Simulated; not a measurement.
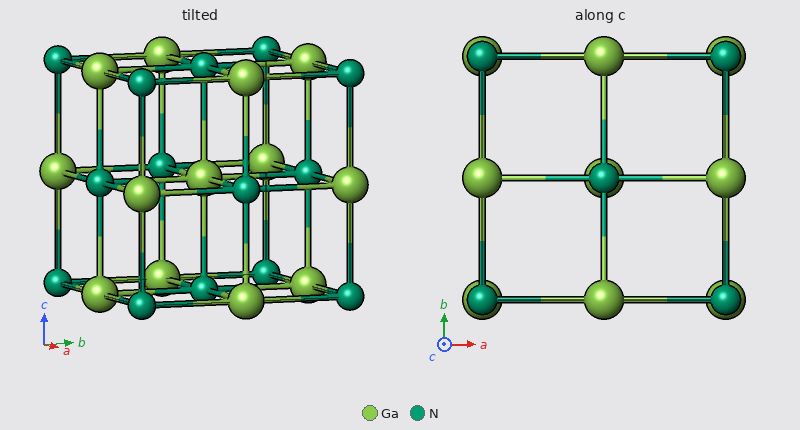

We look at a ball-and-stick model of the crystal slightly off an axis and along the c axis. The lines enclose the conventional unit cell; boundary atoms appear with their images. Cell: a = 4.27 Å, b = 4.27 Å, c = 4.27 Å, α = 90.00°, β = 90.00°, γ = 90.00°.

The structure comes from a structure as deposited in the Crystallography Open Database. Earlier steps of the study may have refined or changed the cell and positions. It was the input of a calculation with the program.

Summary of the structure:

Its composition is GaN. Its lattice is face-centred cubic, its space group Fm-3m (No. 225). Among the common structure types it is rock salt (NaCl type). Atoms per cell: 8 (4 Ga, 4 N). Ga bonds to six N in an octahedral arrangement at about 2.1 Å. N is linked to six Ga in an octahedral arrangement at about 2.1 Å. The bonds build a three-dimensional framework.

All computed values are from DFT PBE, scalar-relativistic, plane waves, PAW. Settings: a basis cut at 420 eV, k-points about 0.18 Å⁻¹ apart, Gaussian smearing of 0.02 eV, no spin polarisation.

What is the band gap, if any?

A semiconductor at this level, with a gap of 0.42 eV, indirect.

What charge does Bader's analysis assign to each element?

Ga +1.64 e; N -1.64 e.

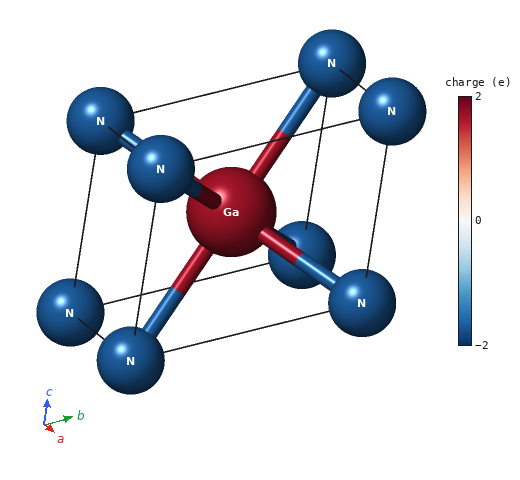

The atoms coloured by those charges. The run's cell of 2 atoms is drawn, so axes and origin can differ from the first picture.

Is this an equilibrium geometry for the method given?

Yes. All forces vanish to within 0.01 eV/Å. The pressure is 0.0 GPa, close to zero.

The PBE single point behind this (2 atoms in its input) took 27 s of wall time on one thread of Intel Xeon Platinum 8259CL (Skylake/Cascade Lake), with a peak memory of 0.35 GiB. Launch command: `dft run input.yaml --threads 1 --pin off --max-ram 2560MiB --backend cpu --events-out ev --progress --plain --runs-dir out`. The host was shared with other jobs. The program was a development build.
